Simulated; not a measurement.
Start from this file.

```
W
1.0
     5.13074    0.00000    0.00000
     0.00000    5.13074    0.00000
     0.00000    0.00000    5.13074
W
8
Direct
  0.00000 0.00000 0.00000
  0.50000 0.50000 0.50000
  0.00000 0.50000 0.25000
  0.00000 0.50000 0.75000
  0.25000 0.00000 0.50000
  0.75000 0.00000 0.50000
  0.50000 0.75000 0.00000
  0.50000 0.25000 0.00000
```

### Describe what this structure looks like.

The element is tungsten. Space group Pm-3n (No. 223), lattice primitive cubic. Its structure type: β-tungsten (A15) type. The cell holds eight atoms.

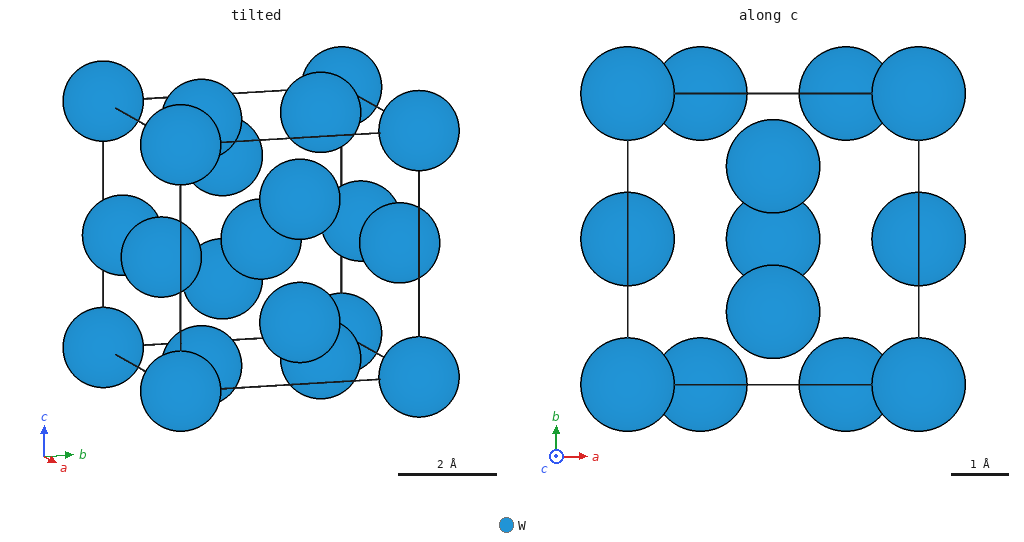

Spheres-only drawing of the structure, looking slightly off an axis and along the c axis. The lines enclose the conventional unit cell; boundary atoms appear with their images. Colours: tungsten blue.

The model was built from a structure based on an entry of the Crystallography Open Database. The cell was then strained or its atoms displaced on purpose. It went into a calculation with the program.

At this level of theory the cell isn't at rest (stretched, at -16 GPa), so its distances can differ from those at equilibrium, the more so the softer the solid.

Run time: the PBEsol single point behind this (8 atoms in its input) took 3.9 s (wall time) on 2 threads of Intel Xeon 6975P-C (Granite Rapids), with a peak memory of 0.6 GiB. Launch command: `dft run input.yaml --threads 2 --pin off --max-ram 5120MiB --backend cpu --events-out ev --progress --plain --runs-dir out`. The host was shared, so the time is rough. The program was a development build.
